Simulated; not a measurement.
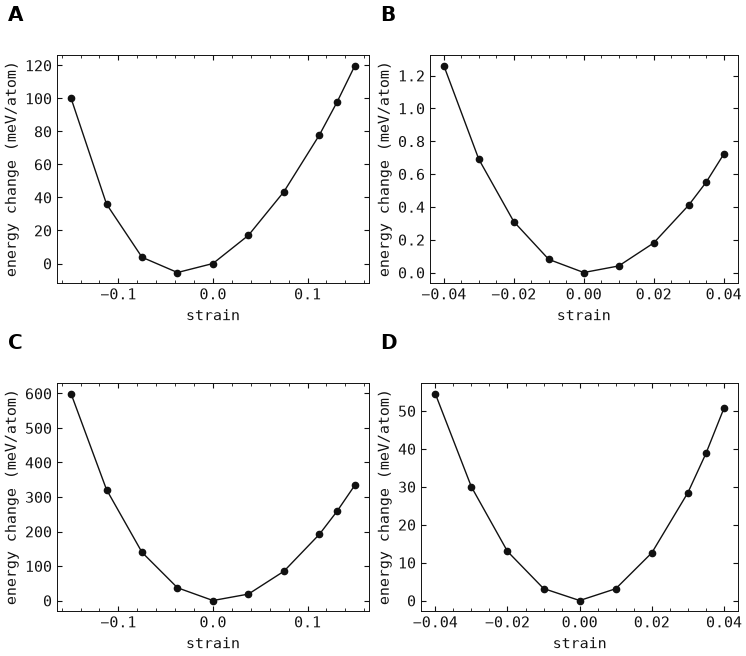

Each panel shows the energy change against strain for one of these solids: BN, P6_3/mmc (No. 194), 9.3 Å³/atom, strain pattern [0, 0, 1, 0, 0, 0]; TaN, P-6m2 (No. 187), 10.8 Å³/atom, strain pattern [1, -1, 0, 0, 0, 0]; Ti, Im-3m (No. 229), 17.7 Å³/atom, strain pattern [0, 1, 0, 0, 0, 0]; ZrO₂, Fm-3m (No. 225), 10.9 Å³/atom, strain pattern [0, 0, 1, 0, 0, 0].

Computed with an electronic-structure code: homogeneous strain of a crystal along one Voigt pattern with engineering shear, fractional coordinates fixed, by plane-wave density functional theory with PAW datasets, free energies less that of the undisturbed cell, pressure positive in compression; scalar-relativistic. Level: r2SCAN, no spin polarisation.

### Match the panels to the solids.

A is Ti (energy change from −5 meV/atom to 120 meV/atom); B is BN (energy change from 0.00 meV/atom to 1.26 meV/atom); C is ZrO₂ (energy change from 0 meV/atom to 599 meV/atom); D is TaN (energy change from 0.00 meV/atom to 54.54 meV/atom).

For TaN, limits of the calculation: reference crystal is not relaxed.

For Ti, limits of the calculation: reference crystal is not relaxed.

For ZrO₂, limits of the calculation: reference crystal is not relaxed.

Cost: 40 of the runs behind this (r2SCAN single point) needed 2.4 to 29 s of wall time each (median 8.3 s), on one thread of various AMD EPYC, Arm Neoverse and Intel Xeon processors. Launch command: `dft run input.yaml --threads 1 --pin off --max-ram 2560MiB --backend cpu --events-out ev --progress --plain --runs-dir out`. The hosts were shared, and the program was a development build.
